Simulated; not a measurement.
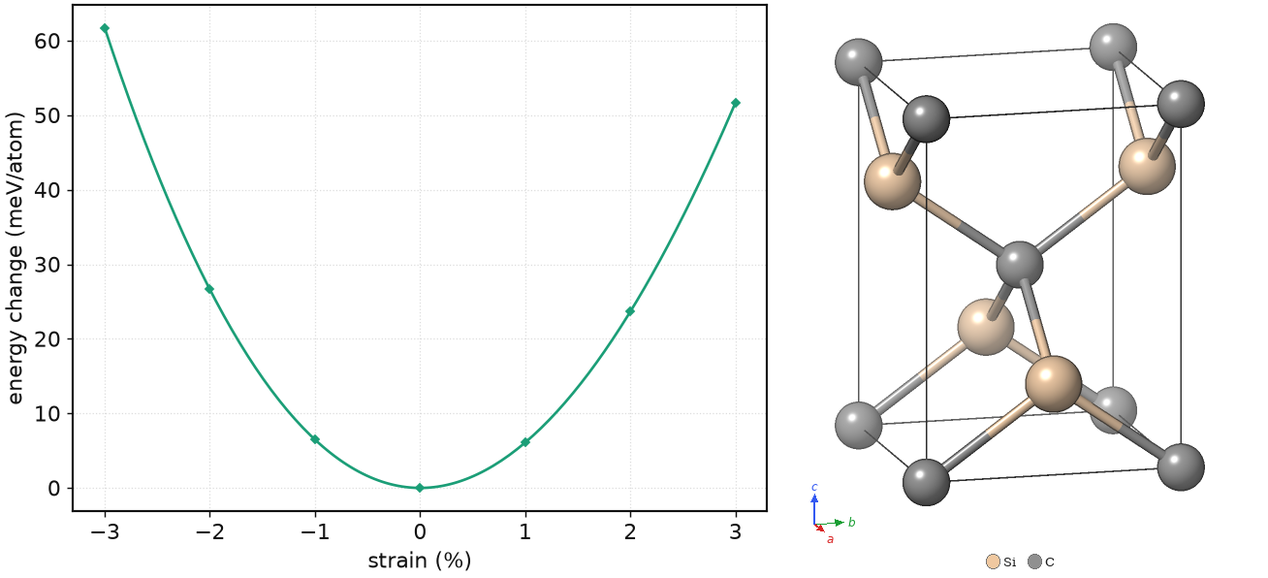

Plotted: energy change against strain for SiC, space group F-43m (No. 216). The cell is drawn beside the plot.

Starting cell:
```xyz
4
Lattice="2.1899 2.1899 0.0000 -2.1899 2.1899 0.0000 0.0000 0.0000 4.3797" Properties=species:S:1:pos:R:3 pbc="T T T"
Si    1.0949    1.0949    3.2848
Si   -1.0949    1.0949    1.0949
C     0.0000    0.0000    0.0000
C     0.0000    2.1899    2.1899
```

Method: energy, stress and cell of a relaxed crystal along a series of strains, atoms and what the cell freedom names relaxed within the symmetry; stress is positive in compression; plane waves with PAW datasets, Γ-centred k mesh; energies extrapolated to zero smearing. Level: PBE, no spin polarisation.

wave cutoff 420 eV; k mesh 10×10×6; occupations Gaussian; smearing width 0.02 eV; strain kind isotropic; cell freedom cell held, all vectors scaled.

From this curve and the settings, what does the calculation give for the stress zz, band gap and stress xx at the same points?

The stress zz falls from 23.21 GPa at strain −3 % to −15.81 GPa at 3 %, and changes sign near 0 %. The band gap stays open and runs from 1.284 eV at strain −3 % to 1.447 eV at 3 %. The stress xx falls from 23.22 GPa at strain −3 % to −15.81 GPa at 3 %, and changes sign near 0 %.

```tsv
strain (%)	stress zz (GPa)	band gap (eV)	stress xx (GPa)
-3	23.21	1.284	23.22
-2	14.51	1.316	14.51
-1	6.80	1.346	6.80
0	0.00	1.373	0.00
1	-5.99	1.398	-5.98
2	-11.23	1.422	-11.23
3	-15.81	1.447	-15.81
```

Time and hardware: 7 timed runs behind this (PBE single point; inputs of 4 atoms) took 1.2 to 1.4 s of wall time each (median 1.3 s), on one thread of AMD EPYC 9R45 (Zen 5). Launch command: `dft run input.yaml --threads 1 --pin off --max-ram 2560MiB --backend cpu --events-out ev --progress --plain --runs-dir out`. The hosts were shared, so the times are rough. The program was a development build.
